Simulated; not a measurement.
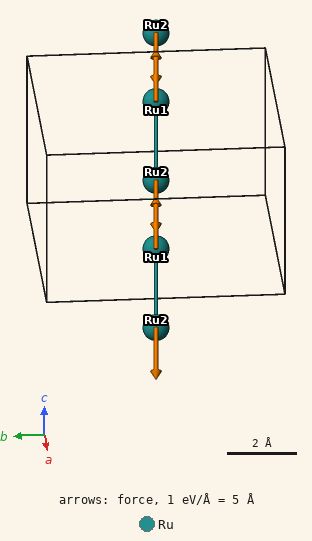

Starting geometry of a wire of composition Ru with the computed forces as orange arrows. A ball-and-stick model of the cell of the calculation, with the vacuum cut short, seen from a free direction.

Case: dimerised chain of atoms.

All numbers below come from an electronic-structure code, DFT PBEsol, scalar-relativistic, plane waves, PAW.

The input:
```yaml
crystal:
  lattice:
    - [9.0, 0.0, 0.0]
    - [0.0, 9.3, 0.0]
    - [0.0, 0.0, 4.7387842422]
  atoms:
    - { symbol: Ru, position: [0.5, 0.5, 0.0], spin: 1.5 }
    - { symbol: Ru, position: [0.5, 0.5, 0.465], spin: 1.5 }
basis:
  ecutwfc: 420
kpoints:
  mp_grid: { grid: [1, 1, 14] }
hamiltonian:
  xc: pbesol
scf:
  occupations: { method: gaussian, width: 0.05 }
output:
  forces: true
  stress: true
  eigenvalues: true
  populations: true
  write_density: true
  write_potential: true
  elf: true
  volumetric_format: npy
magnetization:
  spin_polarized: true
relax:
  adjacent_minimum: "off"
  f_tol: 0.01
  max_steps: 45
  cell: { fix: [a, b, alpha, beta, gamma], stress_tol: 0.03 }
```

Launched with:
```bash
dft run input.yaml --threads 2 --pin off --max-ram 5120MiB --backend cpu --events-out ev --progress --plain --runs-dir out
```

What follows when this structure is relaxed?

It isn't relaxed: the largest force vector, on Ru atoms, is 0.34 eV/Å. Measured relative to the changing cell, the final displacements run against the starting forces (cosine between the two patterns −1.00). The largest moves relative to the structure's centre, 0.076 Å, are those of Ru1 and Ru2. Along the periodic axis the drawn cell goes c 4.739 → 4.355 Å (−8.1 %). Near-neighbour distances that change, for instance: Ru1–Ru2 2.535 → 2.178 Å, Ru1–Ru2 (another image) 2.204 → 2.177 Å. After 3 accepted moves (4 points after the start) the energy has fallen by 0.485 eV per cell of the calculation. The largest force component goes from 0.34 to 0.0023 eV/Å. At 1 point the geometry stayed and the basis and grid were re-selected for the new cell (energy shift of 1.6 meV per cell of the calculation at most each time).

Limits of the set-up: the k-point mesh may be coarse for a cell with partly filled bands.

Timing: the PBEsol cell relaxation behind this (2 atoms in its input) needed 52 s (wall time) on 2 threads of Arm Neoverse N1, with a peak memory of 0.6 GiB. The host was shared, and the program was a development build.
